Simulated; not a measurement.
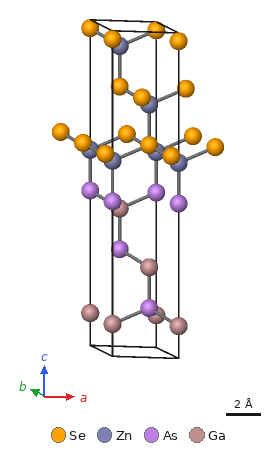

This is the input geometry for a relaxation of an interface cell of composition ZnGaAsSe. A ball-and-stick model of the cell of the calculation, reduced to other axes, seen slightly off an axis. Lengths and directions refer to the drawn axes.

Case: coherent stack.

All numbers below come from DFT PBEsol, scalar-relativistic, plane waves, PAW.

The input:
```yaml
crystal:
  lattice:
    - [3.9832742419, 0.0, 0.0]
    - [-1.991637121, 3.4496166838, 0.0]
    - [11.9500808284, -6.8993823831, 19.5786507469]
  atoms:
    - { symbol: Se, position: [0.9489228542, 0.0510771458, 0.0255380213] }
    - { symbol: Zn, position: [0.1991963258, -0.1991963258, 0.0670670552] }
    - { symbol: Se, position: [0.9500167408, 0.0499832592, 0.1916541568] }
    - { symbol: Zn, position: [0.2002902124, -0.2002902124, 0.2331831906] }
    - { symbol: Se, position: [0.9511106274, 0.0488893726, 0.3577702922] }
    - { symbol: Zn, position: [0.201384099, -0.201384099, 0.3992993261] }
    - { symbol: As, position: [0.9516884055, 0.0483115945, 0.5241462282] }
    - { symbol: Ga, position: [0.2008063209, -0.2008063209, 0.5662567234] }
    - { symbol: As, position: [0.9505945189, 0.0494054811, 0.6913634261] }
    - { symbol: Ga, position: [0.1997124343, -0.1997124343, 0.7334739213] }
    - { symbol: As, position: [0.9495006323, 0.0504993677, 0.858580624] }
    - { symbol: Ga, position: [0.1986185477, -0.1986185477, 0.9006911192] }
basis:
  ecutwfc: 420
kpoints:
  mp_grid: { grid: [9, 9, 2] }
hamiltonian:
  xc: pbesol
scf:
  occupations: { method: gaussian, width: 0.02 }
output:
  forces: true
  stress: true
  eigenvalues: true
  populations: true
  write_density: true
  write_potential: true
  elf: true
  volumetric_format: npy
relax:
  adjacent_minimum: "off"
  f_tol: 0.02
  max_steps: 70
  cell: { fix: [a, b, gamma], stress_tol: 0.15 }
```

Run as
```bash
dft run input.yaml --threads 2 --pin off --max-ram 5120MiB --backend cpu --events-out ev --progress --plain --runs-dir out
```

**Where does the relaxation end?**

Over 3 accepted moves (4 points after the start) the energy falls by 39.0 meV per cell of the calculation. The largest force component goes from 0.4 to 0.0047 eV/Å. The pressure goes from 0.39 to 0.22 GPa. At 1 point the geometry stayed and the basis and grid were re-selected for the new cell (energy shift of 0.2 meV per cell of the calculation at most each time). Zn6 moves most relative to the cell: 0.039 Å along −c. By element the largest moves are Zn 0.039 Å, Ga 0.032 Å, Se 0.019 Å, As 0.009 Å. Cell: a = b unchanged at 3.983 Å, c 19.579 → 19.637 Å (+0.3 %). Volume +0.3 %. Near-neighbour distances that change, for instance: Ga10–As11 2.449 → 2.489 Å, Zn2–Se3 2.439 → 2.400 Å, Se1–Ga12 2.444 → 2.474 Å, Zn6–As7 2.444 → 2.420 Å. Cost: 8.6 min on 2 threads of Intel(R) Xeon(R) Processor @ 2.70GHz, on a shared host, peak memory 1.4 GiB.
